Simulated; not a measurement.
**Geometry relaxation of TaN (part 1 of 2)**

- system: TaN (slab, 6 atoms in the cell)
- method: DFT r2SCAN, scalar-relativistic, plane waves, PAW, no spin polarisation

The structure derives from an entry of the Crystallography Open Database. The input holds or restrains some coordinates. It belongs to a series of runs on one base structure; here: clean slab, lower half held. Figures and captions count atoms from 1; the log counts them from 0 in places.

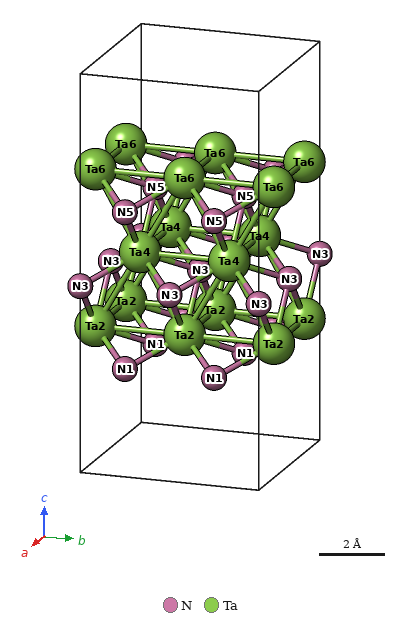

The structure as given in the input (ball-and-stick view of the 2 × 2 repeat of the cell, with the vacuum cut short, seen slightly off an axis; atoms are numbered from 1 in the order of the input). An atom can appear more than once, as a periodic image. Near neighbours in the periodic cell (some may lie outside the picture): N has 4 Ta at 2.23 Å; Ta has 6 N at 2.23 Å and 6 Ta at 2.88 to 2.94 Å; N has 6 Ta at 2.23 Å; Ta has 6 N at 2.23 Å and 8 Ta at 2.88 to 2.94 Å; Ta has 4 N at 2.23 Å and 6 Ta at 2.88 to 2.94 Å.

**Input**
```yaml
crystal:
  lattice:
    - [2.8846185531, 0.0, 0.0]
    - [0.0, 2.9361543271, 0.0]
    - [0.0, 0.0, 22.9331632189]
  atoms:
    - { symbol: "N", position: [0.0, 0.5, 0.3706422842] }
    - { symbol: Ta, position: [0.5, 0.0, 0.4076016316] }
    - { symbol: "N", position: [0.0, 0.0, 0.4815203263] }
    - { symbol: Ta, position: [0.5, 0.5, 0.5184796737] }
    - { symbol: "N", position: [0.0, 0.5, 0.5923983684] }
    - { symbol: Ta, position: [0.5, 0.0, 0.6293577158] }
basis:
  ecutwfc: 500
kpoints:
  mp_grid: { grid: [10, 10, 1] }
hamiltonian:
  xc: r2scan
scf:
  occupations: { method: gaussian, width: 0.1 }
output:
  forces: true
  eigenvalues: true
  write_density: true
  write_potential: true
  elf: true
  volumetric_format: npy
relax:
  adjacent_minimum: "off"
  f_tol: 0.03
  max_steps: 70
  constraints: [{ sites: [0, 1, 2] }]
efield:
  axis: 3
  dipole_correction: true
  ramp_width: 0.04
```

Machine: 4 threads of Intel Xeon (Sapphire Rapids), 32 GiB of memory available, shared host.

Launched with:
```bash
dft run input.yaml --threads 4 --pin off --max-ram 10240MiB --backend cpu --events-out ev --progress --plain --runs-dir out
```

**What the program printed**
```
Engine: dft, x86_64-unknown-linux-gnu
Pseudopotentials: kind: paw
Pseudopotential: N, paw, valence charge 5, recommended cutoff 500 eV (meta_gga), N.paw
Pseudopotential: Ta, paw, valence charge 13, recommended cutoff 500 eV (meta_gga), Ta.paw
Functional definition: r2SCAN
  parameter k0 = 0.174
  parameter k1 = 0.065
  parameter a1 = 4.9479
  exchange = r2scan_x(k0 = k0, k1 = k1, a1 = a1)
  correlation = r2scan_c
Crystal: 6 atoms, lattice volume = 194.237 Å³
Basis set: ecut = 500 eV, 4955 PW (Γ), exchange–correlation on 96×96×720 points (64 copies of the dense FFT grid, shifted against one another)
Bands: 33, of which v1, the nominal top of the filled ones, is band 27 counted from 1 (26 counted from 0)
Symmetry: 4 space group operations
Space group: Pmm2 (ITA 25), of the structure as read, at distance tolerance 5.8e-5 Å
k-points: 36 of 100
Non-local potential: N, projectors of the file, l = 0: 2, l = 1: 2, l = 2: 1
Non-local potential: Ta, projectors of the file, l = 0: 3, l = 1: 2, l = 2: 2, l = 3: 1
PAW form: soft (Blöchl's): semilocal exchange-correlation on the pseudo side does not see the compensation charge
PAW frozen core: N, regenerated for the run's functional (the file was generated under x = pbe(κ = 0.804, μ = 0.2195149727645171), c = pbe(β = 0.06672455060314922))
PAW frozen core: Ta, regenerated for the run's functional (the file was generated under x = pbe(κ = 0.804, μ = 0.2195149727645171), c = pbe(β = 0.06672455060314922))
PAW one-centre angular grid: N, 302 points (default); XC on 160 Gauss nodes
PAW one-centre angular grid: Ta, 590 points (default); XC on 160 Gauss nodes
Initial density: superposition of atomic densities (neutral atoms: chi_scale 0, normalization atom), corrected by the library's trained network
Initial wavefunctions: pseudopotential atomic-orbital guess
Functional: x = r2scan, c = r2scan; τ floored in thin density (d = 2e-4 eV/Å³)
SCF iter   1: F=—  HF=-30991.971726 eV  |F-HF|=—  |Δ(HF+E_count)|=         —  Δρ=1.41e-2  dr2=8.09e0  dr2_τ=3.72e-1  ethr=1.77e-3  p=-0.029 e·Å  D=-2.75e-2 V/Å  ΔV_dip=0.63 eV  dr2_dipole=3.25e0  V_vac-E_F(+/−)=5.79/5.16 eV  ⟨swp⟩=8.2  Hψ=6505  notcnv=0
efield: sawtooth ramp at fractional position 0.9800 (placed from the atoms, in the widest stretch of the axis that holds none; the zero of the levels goes with the place), width 0.0400; the density the first Hamiltonian is built on has a dipole p = -0.029 e·Å; the dipole correction subtracts the counter field D = -2.75e-2 V/Å, which shifts the + side's vacuum level by +0.63 eV against the − side's; the planar-averaged density in the ramp window peaks in size at 2.2e-5 e/Å³
preconditioner: auto → LDOS  [metal: Δε(μ)=0.028 eV  Ē_g=9.376 eV  σ=0.100 eV  W_gap=0.16  n_scr=28 (ndim 8)  ℏωp=14.6 eV  f_vac=0.585  D(μ)=2.29/eV (n_scr^D=10)  β→1.0]
SCF iter   2: F=—  HF=-30992.077776 eV  |F-HF|=—  |Δ(HF+E_count)|=   1.06e-1  Δρ=2.66e-2  dr2=1.17e1  dr2_τ=1.95e-1  ethr=1.77e-3  p=0.101 e·Å  D=9.43e-2 V/Å  ΔV_dip=-2.16 eV  dr2_dipole=4.51e0  V_vac-E_F(+/−)=5.34/7.50 eV  ⟨swp⟩=4.1  Hψ=2331  notcnv=0  defer=42
SCF iter   3: F=—  HF=-30991.820546 eV  |F-HF|=—  |Δ(HF+E_count)|=   2.57e-1  Δρ=7.68e-3  dr2=3.63e-1  dr2_τ=1.36e-2  ethr=1.77e-3  p=0.061 e·Å  D=5.71e-2 V/Å  ΔV_dip=-1.31 eV  dr2_dipole=3.15e-3  V_vac-E_F(+/−)=5.50/6.81 eV  ⟨swp⟩=2.3  Hψ=1658  notcnv=0  defer=44
SCF iter   4: F=—  HF=-30991.880374 eV  |F-HF|=—  |Δ(HF+E_count)|=   5.98e-2  Δρ=1.08e-2  dr2=4.34e0  dr2_τ=2.98e-2  ethr=6.71e-4  p=0.081 e·Å  D=7.51e-2 V/Å  ΔV_dip=-1.72 eV  dr2_dipole=1.63e0  V_vac-E_F(+/−)=5.37/7.09 eV  ⟨swp⟩=3.4  Hψ=2171  notcnv=0  defer=48  recentre
SCF iter   5: F=—  HF=-30991.797905 eV  |F-HF|=—  |Δ(HF+E_count)|=   8.25e-2  Δρ=3.01e-3  dr2=6.96e-2  dr2_τ=9.75e-4  ethr=6.71e-4  p=0.064 e·Å  D=6.00e-2 V/Å  ΔV_dip=-1.38 eV  dr2_dipole=1.58e-2  V_vac-E_F(+/−)=5.48/6.86 eV  ⟨swp⟩=2.6  Hψ=1694  notcnv=0  defer=48
SCF iter   6: F=—  HF=-30991.791989 eV  |F-HF|=—  |Δ(HF+E_count)|=   5.92e-3  Δρ=1.23e-3  dr2=1.26e-2  dr2_τ=1.31e-4  ethr=1.29e-4  p=0.058 e·Å  D=5.38e-2 V/Å  ΔV_dip=-1.23 eV  dr2_dipole=4.08e-3  V_vac-E_F(+/−)=5.49/6.73 eV  ⟨swp⟩=1.9  Hψ=1648  notcnv=0  defer=46
SCF iter   7: F=—  HF=-30991.791690 eV  |F-HF|=—  |Δ(HF+E_count)|=   2.98e-4  Δρ=3.47e-4  dr2=3.47e-4  dr2_τ=3.54e-5  ethr=2.33e-5  p=0.053 e·Å  D=4.94e-2 V/Å  ΔV_dip=-1.13 eV  dr2_dipole=8.11e-7  V_vac-E_F(+/−)=5.52/6.65 eV  ⟨swp⟩=2.0  Hψ=1401  notcnv=0  defer=46
SCF iter   8: F=—  HF=-30991.791777 eV  |F-HF|=—  |Δ(HF+E_count)|=   8.67e-5  Δρ=1.64e-4  dr2=5.44e-5  dr2_τ=6.52e-6  ethr=6.43e-7  p=0.053 e·Å  D=4.89e-2 V/Å  ΔV_dip=-1.12 eV  dr2_dipole=3.36e-7  V_vac-E_F(+/−)=5.52/6.65 eV  ⟨swp⟩=2.8  Hψ=2111  notcnv=0  defer=46
SCF iter   9: F=—  HF=-30991.791788 eV  |F-HF|=—  |Δ(HF+E_count)|=   1.07e-5  Δρ=9.54e-5  dr2=3.14e-5  dr2_τ=2.30e-6  ethr=4.17e-8  p=0.052 e·Å  D=4.86e-2 V/Å  ΔV_dip=-1.12 eV  dr2_dipole=1.63e-6  V_vac-E_F(+/−)=5.53/6.64 eV  ⟨swp⟩=28.2  Hψ=16440  notcnv=0
SCF iter  10: F=-30991.791766 eV  HF=-30991.791788 eV  |F-HF|=2.24e-5  |Δ(HF+E_count)|=   1.49e-7  Δρ=4.71e-5  dr2=1.83e-5  dr2_τ=1.90e-7  ethr=4.17e-8  p=0.052 e·Å  D=4.86e-2 V/Å  ΔV_dip=-1.11 eV  dr2_dipole=6.76e-6  V_vac-E_F(+/−)=5.53/6.64 eV  ⟨swp⟩=18.0  Hψ=14259  notcnv=0
SCF 1 converged in 10 iterations: F = -30991.791766 eV  dr2 = 1.83e-5
  greatest PAW one-centre occupation: 0.998 electrons in one spin orbital (limit 2), on the Ta atom at site 5 (counted from 0), in its partial waves of l = 0
relax step   1: F+E_penalty+E_count = -30991.79176558 eV  Δ(F+E_penalty+E_count) = +0.000e0 eV  max|allowed force component| = 4.192e-1 eV/Å  Δτ_max = 0.0000 Å  (10 SCF iters, dr2 threshold 2.25e-5 eV, accepted)
Initial density: handed on by an earlier stage of this run
Initial wavefunctions: those handed on with the density
iter 1 solved again at ethr=4.67e-4 eV; its pass at ethr=3.10e-3 eV (dr2=2.52e-1 eV) is discarded
SCF iter   1: F=—  HF=-30991.597151 eV  |F-HF|=—  |Δ(HF+E_count)|=         —  Δρ=4.14e-3  dr2=2.58e-1  dr2_τ=4.84e-1  ethr=4.67e-4  p=0.052 e·Å  D=4.86e-2 V/Å  ΔV_dip=-1.11 eV  dr2_dipole=7.03e-2  V_vac-E_F(+/−)=5.53/6.64 eV  ⟨swp⟩=2.0  Hψ=4317  notcnv=0  defer=47
efield: sawtooth ramp at fractional position 0.9800 (handed on by an earlier solve), width 0.0400; the density the first Hamiltonian is built on has a dipole p = 0.052 e·Å; the dipole correction subtracts the counter field D = 4.86e-2 V/Å, which shifts the + side's vacuum level by -1.11 eV against the − side's; the planar-averaged density in the ramp window peaks in size at 9.0e-7 e/Å³
preconditioner: auto → LDOS  [metal: Δε(μ)=0.014 eV  Ē_g=9.035 eV  σ=0.100 eV  W_gap=0.08  n_scr=28 (ndim 8)  ℏωp=14.6 eV  f_vac=0.580  D(μ)=2.86/eV (n_scr^D=10)  β→1.0]
SCF iter   2: F=—  HF=-30991.790389 eV  |F-HF|=—  |Δ(HF+E_count)|=   1.93e-1  Δρ=1.42e-3  dr2=9.94e-3  dr2_τ=1.51e-3  ethr=4.67e-4  p=0.052 e·Å  D=4.80e-2 V/Å  ΔV_dip=-1.10 eV  dr2_dipole=9.35e-5  V_vac-E_F(+/−)=5.53/6.63 eV  ⟨swp⟩=2.6  Hψ=1807  notcnv=0  defer=47
SCF iter   3: F=—  HF=-30991.791378 eV  |F-HF|=—  |Δ(HF+E_count)|=   9.90e-4  Δρ=1.17e-3  dr2=9.07e-3  dr2_τ=4.51e-4  ethr=1.84e-5  p=0.050 e·Å  D=4.69e-2 V/Å  ΔV_dip=-1.08 eV  dr2_dipole=2.43e-5  V_vac-E_F(+/−)=5.51/6.58 eV  ⟨swp⟩=3.0  Hψ=2503  notcnv=0  defer=49
SCF iter   4: F=—  HF=-30991.790219 eV  |F-HF|=—  |Δ(HF+E_count)|=   1.16e-3  Δρ=3.49e-4  dr2=1.06e-3  dr2_τ=2.88e-5  ethr=1.68e-5  p=0.051 e·Å  D=4.71e-2 V/Å  ΔV_dip=-1.08 eV  dr2_dipole=8.84e-5  V_vac-E_F(+/−)=5.52/6.60 eV  ⟨swp⟩=2.0  Hψ=1588  notcnv=0  defer=49
SCF iter   5: F=—  HF=-30991.790170 eV  |F-HF|=—  |Δ(HF+E_count)|=   4.93e-5  Δρ=1.66e-4  dr2=1.90e-4  dr2_τ=7.19e-6  ethr=1.97e-6  p=0.051 e·Å  D=4.73e-2 V/Å  ΔV_dip=-1.08 eV  dr2_dipole=5.09e-5  V_vac-E_F(+/−)=5.52/6.61 eV  ⟨swp⟩=2.2  Hψ=1833  notcnv=0  defer=49
SCF iter   6: F=—  HF=-30991.790162 eV  |F-HF|=—  |Δ(HF+E_count)|=   8.56e-6  Δρ=7.20e-5  dr2=5.12e-5  dr2_τ=5.04e-7  ethr=3.51e-7  p=0.051 e·Å  D=4.72e-2 V/Å  ΔV_dip=-1.08 eV  dr2_dipole=1.42e-5  V_vac-E_F(+/−)=5.52/6.60 eV  ⟨swp⟩=2.1  Hψ=1626  notcnv=0  defer=49
SCF iter   7: F=-30991.790166 eV  HF=-30991.790167 eV  |F-HF|=8.58e-7  |Δ(HF+E_count)|=   5.01e-6  Δρ=3.14e-5  dr2=2.37e-6  dr2_τ=2.43e-7  ethr=2.03e-8  p=0.051 e·Å  D=4.71e-2 V/Å  ΔV_dip=-1.08 eV  dr2_dipole=1.72e-7  V_vac-E_F(+/−)=5.52/6.60 eV  ⟨swp⟩=24.2  Hψ=14602  notcnv=0
SCF 2 converged in 7 iterations: F = -30991.790166 eV  dr2 = 2.37e-6
relax step   2: F+E_penalty+E_count = -30991.79016566 eV  Δ(F+E_penalty+E_count) = +1.600e-3 eV  max|allowed force component| = 3.101e-1 eV/Å  Δτ_max = 0.0603 Å  (7 SCF iters, dr2 threshold 1.10e-5 eV, rejected (line search))
SCF iter   1: F=—  HF=-30991.739834 eV  |F-HF|=—  |Δ(HF+E_count)|=         —  Δρ=2.17e-3  dr2=5.40e-2  dr2_τ=1.47e-1  ethr=1.48e-3  p=0.051 e·Å  D=4.71e-2 V/Å  ΔV_dip=-1.08 eV  dr2_dipole=1.46e-2  V_vac-E_F(+/−)=5.50/6.58 eV  ⟨swp⟩=3.0  Hψ=2248  notcnv=0  defer=49
efield: sawtooth ramp at fractional position 0.9800 (handed on by an earlier solve), width 0.0400; the density the first Hamiltonian is built on has a dipole p = 0.051 e·Å; the dipole correction subtracts the counter field D = 4.71e-2 V/Å, which shifts the + side's vacuum level by -1.08 eV against the − side's; the planar-averaged density in the ramp window peaks in size at 9.8e-7 e/Å³
preconditioner: auto → LDOS  [metal: Δε(μ)=0.069 eV  Ē_g=9.099 eV  σ=0.100 eV  W_gap=0.34  n_scr=28 (ndim 8)  ℏωp=14.6 eV  f_vac=0.582  D(μ)=1.98/eV (n_scr^D=8)  β→1.0]
SCF iter   2: F=—  HF=-30991.798398 eV  |F-HF|=—  |Δ(HF+E_count)|=   5.86e-2  Δρ=1.11e-3  dr2=2.63e-2  dr2_τ=6.79e-4  ethr=9.99e-5  p=0.053 e·Å  D=4.95e-2 V/Å  ΔV_dip=-1.13 eV  dr2_dipole=5.00e-3  V_vac-E_F(+/−)=5.49/6.62 eV  ⟨swp⟩=2.3  Hψ=2398  notcnv=0  defer=48
SCF iter   3: F=—  HF=-30991.797132 eV  |F-HF|=—  |Δ(HF+E_count)|=   1.27e-3  Δρ=4.37e-4  dr2=1.03e-3  dr2_τ=6.52e-5  ethr=4.88e-5  p=0.052 e·Å  D=4.87e-2 V/Å  ΔV_dip=-1.12 eV  dr2_dipole=3.13e-5  V_vac-E_F(+/−)=5.52/6.64 eV  ⟨swp⟩=2.0  Hψ=1404  notcnv=0  defer=48
SCF iter   4: F=—  HF=-30991.797158 eV  |F-HF|=—  |Δ(HF+E_count)|=   2.62e-5  Δρ=1.86e-4  dr2=1.40e-4  dr2_τ=1.62e-5  ethr=1.91e-6  p=0.051 e·Å  D=4.78e-2 V/Å  ΔV_dip=-1.10 eV  dr2_dipole=1.13e-5  V_vac-E_F(+/−)=5.52/6.62 eV  ⟨swp⟩=3.1  Hψ=2046  notcnv=0  defer=48
SCF iter   5: F=—  HF=-30991.797159 eV  |F-HF|=—  |Δ(HF+E_count)|=   8.59e-7  Δρ=6.35e-5  dr2=1.15e-5  dr2_τ=1.52e-6  ethr=2.59e-7  p=0.052 e·Å  D=4.80e-2 V/Å  ΔV_dip=-1.10 eV  dr2_dipole=1.77e-8  V_vac-E_F(+/−)=5.52/6.63 eV  ⟨swp⟩=2.2  Hψ=1617  notcnv=0  defer=48
SCF iter   6: F=—  HF=-30991.797216 eV  |F-HF|=—  |Δ(HF+E_count)|=   5.70e-5  Δρ=3.71e-5  dr2=3.25e-6  dr2_τ=5.34e-7  ethr=2.13e-8  p=0.052 e·Å  D=4.80e-2 V/Å  ΔV_dip=-1.10 eV  dr2_dipole=5.30e-9  V_vac-E_F(+/−)=5.53/6.63 eV  ⟨swp⟩=3.3  Hψ=2434  notcnv=0  defer=48
SCF iter   7: F=—  HF=-30991.797217 eV  |F-HF|=—  |Δ(HF+E_count)|=   7.78e-7  Δρ=1.55e-5  dr2=4.95e-7  dr2_τ=3.08e-8  ethr=6.01e-9  p=0.052 e·Å  D=4.80e-2 V/Å  ΔV_dip=-1.10 eV  dr2_dipole=4.09e-10  V_vac-E_F(+/−)=5.53/6.63 eV  ⟨swp⟩=2.2  Hψ=1699  notcnv=0  defer=48
SCF iter   8: F=—  HF=-30991.797217 eV  |F-HF|=—  |Δ(HF+E_count)|=   5.14e-7  Δρ=8.83e-6  dr2=1.73e-7  dr2_τ=1.83e-8  ethr=1.85e-10  p=0.052 e·Å  D=4.80e-2 V/Å  ΔV_dip=-1.10 eV  dr2_dipole=1.63e-10  V_vac-E_F(+/−)=5.53/6.63 eV  ⟨swp⟩=23.0  Hψ=12581  notcnv=0
SCF iter   9: F=-30991.797217 eV  HF=-30991.797217 eV  |F-HF|=2.41e-8  |Δ(HF+E_count)|=   1.05e-7  Δρ=2.60e-6  dr2=1.02e-8  dr2_τ=1.06e-9  ethr=1.85e-10  p=0.052 e·Å  D=4.80e-2 V/Å  ΔV_dip=-1.10 eV  dr2_dipole=1.43e-11  V_vac-E_F(+/−)=5.53/6.63 eV  ⟨swp⟩=13.2  Hψ=10288  notcnv=0
SCF 3 converged in 9 iterations: F = -30991.797217 eV  dr2 = 1.02e-8
relax step   3: F+E_penalty+E_count = -30991.79721743 eV  Δ(F+E_penalty+E_count) = -5.452e-3 eV  max|allowed force component| = 7.326e-2 eV/Å  Δτ_max = 0.0268 Å  (9 SCF iters, accepted)
SCF iter   1: F=—  HF=-30991.797321 eV  |F-HF|=—  |Δ(HF+E_count)|=         —  Δρ=1.83e-4  dr2=1.06e-4  dr2_τ=4.38e-4  ethr=7.20e-6  p=0.052 e·Å  D=4.80e-2 V/Å  ΔV_dip=-1.10 eV  dr2_dipole=3.95e-6  V_vac-E_F(+/−)=5.53/6.63 eV  ⟨swp⟩=2.0  Hψ=2248  notcnv=0
efield: sawtooth ramp at fractional position 0.9800 (handed on by an earlier solve), width 0.0400; the density the first Hamiltonian is built on has a dipole p = 0.052 e·Å; the dipole correction subtracts the counter field D = 4.80e-2 V/Å, which shifts the + side's vacuum level by -1.10 eV against the − side's; the planar-averaged density in the ramp window peaks in size at 9.7e-7 e/Å³
preconditioner: auto → LDOS  [metal: Δε(μ)=0.015 eV  Ē_g=9.085 eV  σ=0.100 eV  W_gap=0.09  n_scr=28 (ndim 8)  ℏωp=14.6 eV  f_vac=0.582  D(μ)=2.18/eV (n_scr^D=10)  β→1.0]
SCF iter   2: F=—  HF=-30991.797366 eV  |F-HF|=—  |Δ(HF+E_count)|=   4.52e-5  Δρ=9.25e-5  dr2=7.22e-5  dr2_τ=2.45e-6  ethr=1.96e-7  p=0.051 e·Å  D=4.80e-2 V/Å  ΔV_dip=-1.10 eV  dr2_dipole=5.48e-6  V_vac-E_F(+/−)=5.53/6.63 eV  ⟨swp⟩=3.1  Hψ=2427  notcnv=0
SCF iter   3: F=—  HF=-30991.797417 eV  |F-HF|=—  |Δ(HF+E_count)|=   5.12e-5  Δρ=3.83e-5  dr2=6.81e-6  dr2_τ=4.14e-7  ethr=1.34e-7  p=0.051 e·Å  D=4.79e-2 V/Å  ΔV_dip=-1.10 eV  dr2_dipole=6.29e-7  V_vac-E_F(+/−)=5.53/6.63 eV  ⟨swp⟩=2.0  Hψ=1594  notcnv=0
SCF iter   4: F=—  HF=-30991.797417 eV  |F-HF|=—  |Δ(HF+E_count)|=   3.16e-8  Δρ=2.19e-5  dr2=1.43e-6  dr2_τ=1.19e-7  ethr=1.26e-8  p=0.051 e·Å  D=4.80e-2 V/Å  ΔV_dip=-1.10 eV  dr2_dipole=1.75e-7  V_vac-E_F(+/−)=5.53/6.63 eV  ⟨swp⟩=2.2  Hψ=1715  notcnv=0
SCF iter   5: F=—  HF=-30991.797417 eV  |F-HF|=—  |Δ(HF+E_count)|=   5.68e-8  Δρ=1.12e-5  dr2=5.60e-7  dr2_τ=4.32e-8  ethr=2.65e-9  p=0.051 e·Å  D=4.79e-2 V/Å  ΔV_dip=-1.10 eV  dr2_dipole=1.50e-8  V_vac-E_F(+/−)=5.53/6.63 eV  ⟨swp⟩=2.7  Hψ=1805  notcnv=0
SCF iter   6: F=-30991.797417 eV  HF=-30991.797417 eV  |F-HF|=3.16e-8  |Δ(HF+E_count)|=   1.17e-8  Δρ=3.31e-6  dr2=1.97e-8  dr2_τ=1.87e-9  ethr=1.85e-10  p=0.051 e·Å  D=4.80e-2 V/Å  ΔV_dip=-1.10 eV  dr2_dipole=1.31e-9  V_vac-E_F(+/−)=5.53/6.63 eV  ⟨swp⟩=17.5  Hψ=11968  notcnv=0
SCF 4 converged in 6 iterations: F = -30991.797417 eV  dr2 = 1.97e-8
relax step   4: F+E_penalty+E_count = -30991.79741722 eV  Δ(F+E_penalty+E_count) = -1.998e-4 eV  max|allowed force component| = 2.527e-2 eV/Å  Δτ_max = 0.0042 Å  (6 SCF iters, accepted)
iter 1 solved again at ethr=3.66e-11 eV; its pass at ethr=3.10e-3 eV (dr2=1.98e-8 eV) is discarded
SCF iter   1: F=—  HF=-30991.797417 eV  |F-HF|=—  |Δ(HF+E_count)|=         —  Δρ=3.31e-6  dr2=1.97e-8  dr2_τ=1.87e-9  ethr=3.66e-11  p=0.051 e·Å  D=4.80e-2 V/Å  ΔV_dip=-1.10 eV  dr2_dipole=1.32e-9  V_vac-E_F(+/−)=5.53/6.63 eV  ⟨swp⟩=1.0  Hψ=5886  notcnv=0
efield: sawtooth ramp at fractional position 0.9800 (kept from the solve that this one continues, or follows in the run), width 0.0400; the density the first Hamiltonian is built on has a dipole p = 0.051 e·Å; the dipole correction subtracts the counter field D = 4.80e-2 V/Å, which shifts the + side's vacuum level by -1.10 eV against the − side's; the planar-averaged density in the ramp window peaks in size at 9.8e-7 e/Å³
preconditioner: auto → LDOS  [metal: Δε(μ)=0.016 eV  Ē_g=9.085 eV  σ=0.100 eV  W_gap=0.09  n_scr=28 (ndim 8)  ℏωp=14.6 eV  f_vac=0.582  D(μ)=2.19/eV (n_scr^D=10)  β→1.0]
SCF iter   2: F=-30991.797417 eV  HF=-30991.797417 eV  |F-HF|=3.66e-9  |Δ(HF+E_count)|=   3.29e-8  Δρ=1.90e-6  dr2=1.00e-8  dr2_τ=5.63e-10  ethr=3.65e-11  p=0.051 e·Å  D=4.80e-2 V/Å  ΔV_dip=-1.10 eV  dr2_dipole=9.22e-10  V_vac-E_F(+/−)=5.53/6.63 eV  ⟨swp⟩=12.5  Hψ=10171  notcnv=0
SCF 5 converged in 2 iterations: F = -30991.797417 eV  dr2 = 1.00e-8
```
